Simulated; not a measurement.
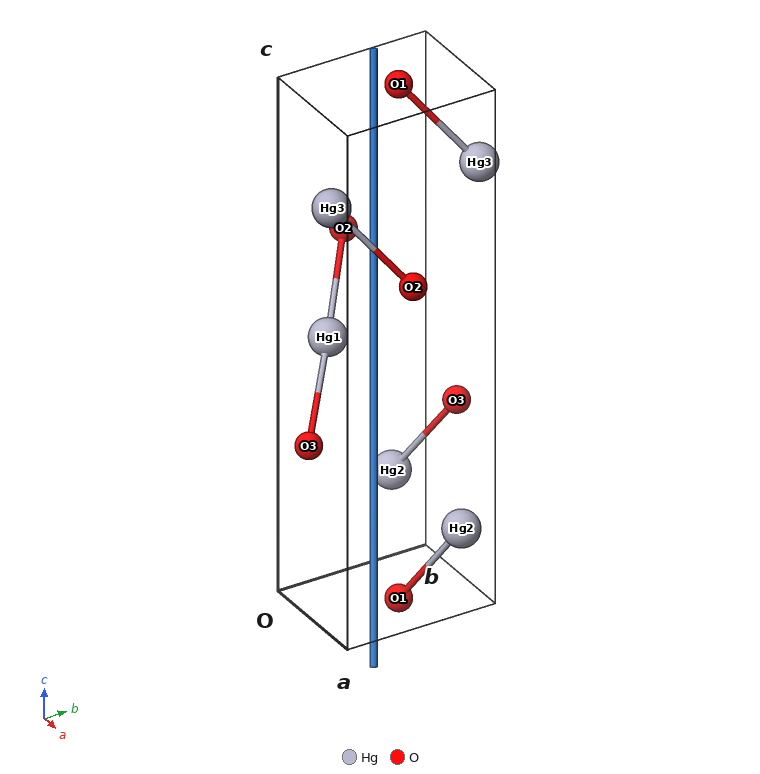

The coloured rod is the axis of a symmetry operation of the crystal. Crystal: HgO, the geometry relaxed (final pressure about 2 GPa) with DFT PBE, scalar-relativistic, plane waves, PAW. The drawing is computed from the coordinates (standard cell, symmetry found to 0.002 Å).

a = 3.675 Å, b = 3.675 Å, c = 8.850 Å, α = 90.00°, β = 90.00°, γ = 120.00°.

| atom | x | y | z |
| --- | --- | --- | --- |
| Hg1 | 0.2297 | 0.2297 | 0.5000 |
| Hg2 | 0.0000 | 0.7703 | 0.1667 |
| Hg3 | 0.7703 | 0.0000 | 0.8333 |
| O1 | 0.5558 | 0.5558 | 0.0000 |
| O2 | 0.0000 | 0.4442 | 0.6667 |
| O3 | 0.4442 | 0.0000 | 0.3333 |

Take the operation x, y, z → −x+y+1, −x+1, z−1/3.

Question: What kind of operation is it, and where does it lie?

Answer: It is a 3₁ screw rotation with translation (0, 0, −1/3), about the line along [0 0 1] through (2/3, 1/3, 1/2).

Question: Onto which atom does it carry each atom (up to whole multiples of a, b and c)?

Answer: Hg1 → Hg2, Hg2 → Hg3, Hg3 → Hg1, O1 → O2, O2 → O3, O3 → O1.

Question: What is the crystal's space group?

Answer: P3₁21 (No. 152).

The PBE cell relaxation behind this (6 atoms in its input) took 84 s of wall time on 2 threads (processor not recorded). The program was a development build.
